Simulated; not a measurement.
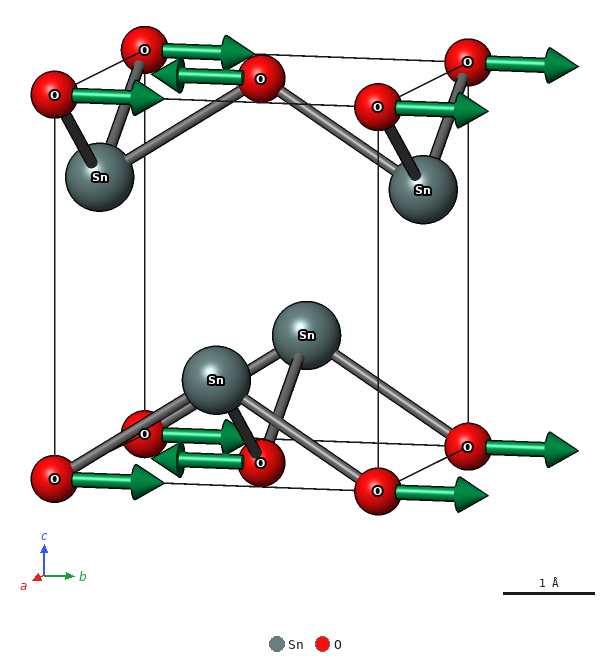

Lattice vibrations of a crystal of SnO relaxed at 11 GPa, space group P4/nmm (No. 129), at the zone centre. The optical levels lie at 136 (×2), 227, 311 (×2), 372, 384, 524 (×2) cm⁻¹. One mode is drawn. The green arrows give the relative displacements of the atoms. Style: ball-and-stick. Shown: the cell of the calculation, slightly off an axis.

All numbers below come from an electronic-structure code, DFT PBE+D3(BJ), scalar-relativistic, plane waves, PAW. Settings: plane-wave cutoff 420 eV; k-point mesh 12 × 12 × 10; occupations fermi dirac; smearing width 0.15 eV; target pressure 11 GPa; no spin polarisation.

The frequencies depend somewhat on the k-mesh and the smearing.

**Which of these frequencies is the drawn mode's?**

The level at 524 cm⁻¹. This is the E_g mode (doubly degenerate; one member of the set is drawn), the highest optical level, Raman-active by symmetry. The Sn atoms hardly move; atoms of one kind move against one another, with no net shift of their sublattice; it stretches short O–Sn bonds (2.19 Å); the kinetic energy is shared as O 99 %, Sn 1 %.

Time and hardware: the PBE+D3(BJ) phonon run behind this took 3.7 min on one thread of Arm Neoverse V1, with a peak memory of 1.6 GiB. Command: `dft run input.yaml --threads 1 --pin off --max-ram 3072MiB --backend cpu --events-out ev --progress --plain --runs-dir out`. The host was shared with other jobs. The program was a development build.
